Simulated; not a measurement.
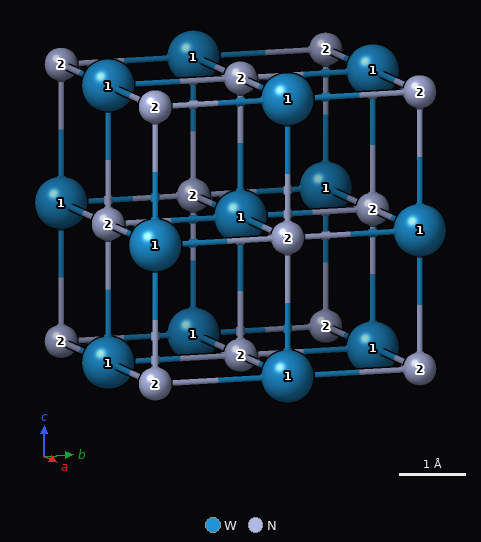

The structure as given in the input (ball-and-stick view of the cell 4 times as large as that of the calculation, set on its symmetry axes, seen slightly off an axis; atoms are numbered from 1 in the order of the input).

WN: single-point calculation

System: WN (Fm-3m, 2 atoms in the cell).
Method: DFT PBEsol, scalar-relativistic, plane waves, PAW, no spin polarisation.

The structure was made by swapping elements on the sites of another compound; it need not be a known phase. It belongs to a series of runs on one base structure; here: Ta -> W on all its sites. Figures and captions count atoms from 1; the log counts them from 0 in places.

## What the program printed
```
Engine: dft, x86_64-unknown-linux-gnu
Pseudopotentials: kind: paw
Pseudopotential: W, paw, valence charge 14, recommended cutoff 420 eV (normal), W.paw
Pseudopotential: N, paw, valence charge 5, recommended cutoff 420 eV (normal), N.paw
Functional definition: PBEsol
  exchange = pbesol_x
  correlation = pbesol_c
Crystal: 2 atoms, lattice volume = 19.590 Å³
Basis set: ecut = 420 eV, 387 PW (Γ), exchange–correlation on 48×48×48 points (8 copies of the dense FFT grid, shifted against one another)
Bands: 14, of which v1, the nominal top of the filled ones, is band 10 counted from 1 (9 counted from 0)
Symmetry: 48 space group operations
Space group: Fm-3m (ITA 225), of the structure as read, at distance tolerance 2.7e-5 Å
k-points: 29 of 512
Non-local potential: W, projectors of the file, l = 0: 3, l = 1: 2, l = 2: 2, l = 3: 1
Non-local potential: N, projectors of the file, l = 0: 2, l = 1: 2, l = 2: 1
PAW form: soft (Blöchl's): semilocal exchange-correlation on the pseudo side does not see the compensation charge
PAW frozen core: W, regenerated for the run's functional, and the local potential with it (the file was generated under x = pbe(κ = 0.804, μ = 0.2195149727645171), c = pbe(β = 0.06672455060314922))
PAW frozen core: N, regenerated for the run's functional, and the local potential with it (the file was generated under x = pbe(κ = 0.804, μ = 0.2195149727645171), c = pbe(β = 0.06672455060314922))
PAW one-centre angular grid: W, 590 points (default); XC on 64 Gauss nodes
PAW one-centre angular grid: N, 110 points (default); XC on 64 Gauss nodes
Initial density: superposition of atomic densities (neutral atoms: chi_scale 0, normalization atom), corrected by the library's trained network
Initial wavefunctions: pseudopotential atomic-orbital guess
Functional: x = pbesol(κ = 0.804, μ = 0.12345679012345678), c = pbesol(β = 0.046)
SCF iter   1: F=—  HF=-10634.803010 eV  |F-HF|=—  |Δ(HF+E_count)|=         —  Δρ=1.40e-2  dr2=3.74e-2  ethr=1.77e-3  ⟨swp⟩=5.0  Hψ=1881  notcnv=0
preconditioner: auto → none  [insulator: Δε(μ)=0.118 eV  Ē_g=11.707 eV  σ=0.100 eV  W_gap=0.58  n_scr=8 (ndim 8)  ℏωp=27.8 eV  f_vac=0.000  D(μ)=0.38/eV (n_scr^D=0)  ε∞_Penn≈6.6]
SCF iter   2: F=—  HF=-10634.795209 eV  |F-HF|=—  |Δ(HF+E_count)|=   7.80e-3  Δρ=5.15e-3  dr2=5.58e-3  ethr=1.97e-4  ⟨swp⟩=1.1  Hψ=641  notcnv=0  defer=1
SCF iter   3: F=—  HF=-10634.793989 eV  |F-HF|=—  |Δ(HF+E_count)|=   1.22e-3  Δρ=6.95e-4  dr2=4.68e-5  ethr=2.93e-5  ⟨swp⟩=2.0  Hψ=510  notcnv=0  defer=1
SCF iter   4: F=—  HF=-10634.793977 eV  |F-HF|=—  |Δ(HF+E_count)|=   1.22e-5  Δρ=1.37e-4  dr2=1.71e-6  ethr=2.46e-7  ⟨swp⟩=1.9  Hψ=497  notcnv=0  defer=1
iter 5 did not close the SCF: its close was put off for the readings that it lacked (scf_convergence_deferred on its scf_iter line)
SCF iter   5: F=-10634.793977 eV  HF=-10634.793977 eV  |F-HF|=9.19e-10  |Δ(HF+E_count)|=   4.24e-8  Δρ=9.98e-6  dr2=5.90e-9  ethr=9.00e-9  ⟨swp⟩=2.5  Hψ=590  notcnv=0  defer=1
SCF iter   6: F=-10634.793977 eV  HF=-10634.793977 eV  |F-HF|=1.42e-10  |Δ(HF+E_count)|=   2.45e-9  Δρ=1.04e-6  dr2=1.75e-10  ethr=3.11e-11  ⟨swp⟩=3.5  Hψ=1532  notcnv=0
SCF 1 converged in 6 iterations: F = -10634.793977 eV  dr2 = 1.75e-10
  greatest PAW one-centre occupation: 1.000 electrons in one spin orbital (limit 2), on the W atom at site 0 (counted from 0), in its partial waves of l = 0
```

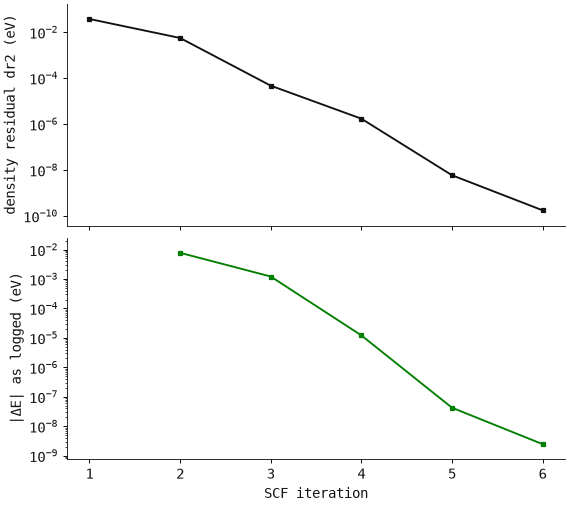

Convergence of the self-consistent field: density residual dr2 and size of the energy change against the SCF iteration. The residual falls at every step.

```
SCF converged after 6 iterations
Free energy (F): -10634.793977 eV
Harris-Foulkes:  -10634.793977 eV  (|F-HF|=1.42e-10)
Internal energy: -10634.792131 eV  (E = F + TS)
E sigma→0 (E₀):  -10634.793054 eV
Entropy (-TS):   -0.001846 eV (-0.923 meV/atom)
Fermi energy:    23.967996 eV
--- Per-component energies (eV) ---
  E_band       = -25.394028
  E_kinetic    = 588.395858
  E_local      = -652.196842  (includes V_loc(G=0)·N_el)
  E_nonlocal   = 49.286027
  E_hartree    = 226.602707
  E_xc         = -326.452491
  E_vxc        = -316.950209  (∫ρ·V_xc dr)
  E_paw        = -8559.165248  (= ΣΔE_a)
  E_vpaw       = -147.134456  (= ΣTr[D̂ρ^β])
  E_aug_tail   = 0.000054  (compensation charges beyond the density's cutoff)
  E_ewald      = -1961.512087
  E_core_change = 0.249891  (= ΣΔE_core)
  E_smearing   = -0.001846  (= −TS)
  E_closure    = 0.000000  (closes the sum)
  Σ components = -10634.793977   (vs F -10634.793977, Δ=0.00e0)
--- Forces (eV/Å), atoms counted from 1 ---
  atom   1  W      0.00000000    -0.00000000    -0.00000000
  atom   2  N     -0.00000000     0.00000000     0.00000000
  max |Σ_I F_I| component: 2.94e-29 eV/Å
--- Stress (GPa, compression-positive) ---
        8.612465       0.000000      -0.000000
       -0.000000       8.612465       0.000000
       -0.000000       0.000000       8.612465
  P = ⅓ Tr σ = 8.6125 GPa (86.125 kbar)
--- Band table (eV; the first three rows and the last of 29) ---
  k-point 0: bands = ["-51.7169", "-15.7262", "-15.7262", "-15.7262", "4.1558", "19.6895", "19.6895", "19.6895", "20.5866", "20.5866", "20.5866", "22.6265", "22.6265", "25.7496"]
  k-point 1: bands = ["-51.7090", "-15.8513", "-15.7381", "-15.7381", "4.5512", "17.8762", "18.3314", "18.3314", "21.1492", "21.1492", "21.4315", "24.2743", "24.2743", "26.7750"]
  k-point 2: bands = ["-51.6898", "-16.1429", "-15.7668", "-15.7668", "5.5890", "15.4419", "16.7282", "16.7282", "22.3123", "22.3348", "22.3348", "27.0292", "27.0292", "28.5666"]
  k-point 28: bands = ["-51.6446", "-16.2146", "-16.2146", "-16.0194", "6.3032", "15.5539", "16.2534", "16.2534", "22.9083", "22.9083", "26.1766", "27.1232", "27.4005", "33.8772"]
```

This output came from the following input.

## Input
```yaml
crystal:
  lattice:
    - [0.0, 2.1395933986, 2.1395933986]
    - [2.1395933986, 0.0, 2.1395933986]
    - [2.1395933986, 2.1395933986, 0.0]
  atoms:
    - { symbol: W, position: [0.5, 0.5, 0.5] }
    - { symbol: "N", position: [0.0, 0.0, 0.0] }
basis:
  ecutwfc: 420
kpoints:
  mp_grid: { grid: [8, 8, 8] }
hamiltonian:
  xc: pbesol
scf:
  occupations: { method: gaussian, width: 0.1 }
output:
  forces: true
  stress: true
  eigenvalues: true
```

Launch command:
```bash
dft run input.yaml --threads 1 --pin off --max-ram 2560MiB --backend cpu --events-out ev --progress --plain --runs-dir out
```

## Summary

- outcome: converged
- space group (tolerance 0.01 Å): Fm-3m (225)
- electrons treated: 19
- free energy: −10634.7940 eV
- Fermi energy: 23.968 eV
- gap on the k-point mesh: none (metallic)
- pressure: 8.61 GPa
- largest force (length of the vector): under 0.001 eV/Å
- hardware: 1 thread of Intel Xeon @ 2.90GHz (Ice Lake), 192 GiB of memory available, shared host
- wall time: 0.98 s
- peak memory: 0.32 GiB

## Remarks

Spin–orbit coupling is left out, which matters for W. The cell holds an odd number of electrons but the run has no spin polarisation. The cell is under a pressure of 8.6 GPa at this level, so it is not at its volume of zero pressure.
